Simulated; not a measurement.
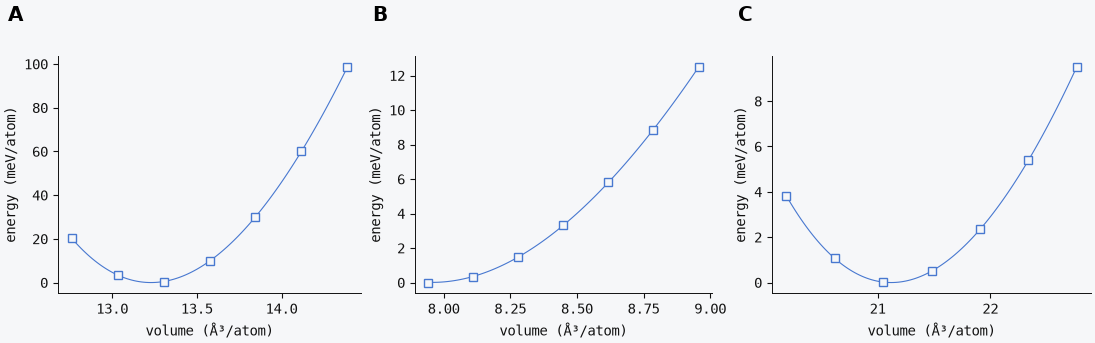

Each panel shows the energy against volume for one of these solids: LiH, Fm-3m (No. 225); NaCl, Pm-3m (No. 221); Ru, P6_3/mmc (No. 194).

Method: plane-wave DFT, no spin polarisation; energies at scaled volumes of the given cell, shape and fractions fixed, counted from the fit's minimum, third-order Birch-Murnaghan fit. Level: PBE0.

Question: Which panel belongs to which solid?

Answer: A is Ru (energy from 0.47 meV/atom to 98.67 meV/atom, V0 13.23 Å³/atom, B0 366 GPa); B is LiH (energy from 0.00 meV/atom to 12.50 meV/atom, V0 7.957 Å³/atom, B0 38.3 GPa); C is NaCl (energy from 0.02 meV/atom to 9.51 meV/atom, V0 21.12 Å³/atom, B0 27.4 GPa).

For LiH, limits of the calculation: coarse k mesh; the fit and the printed pressures may not fully agree, or the minimum may lie near the end of the range.

For NaCl, limits of the calculation: coarse k mesh.

For Ru, limits of the calculation: coarse k mesh; the atomic fractions, and in a volume scan the shape, are frozen while scaling, which makes layered, chain and framework solids too stiff.

Time and hardware: 3 timed runs behind this (PBE0 equation of state; inputs of 2 atoms) took 28 to 85 s of wall time each, on 2 threads of AMD EPYC 7R13 (Zen 3) or Arm Neoverse V1. The hosts were shared, and the program was a development build.
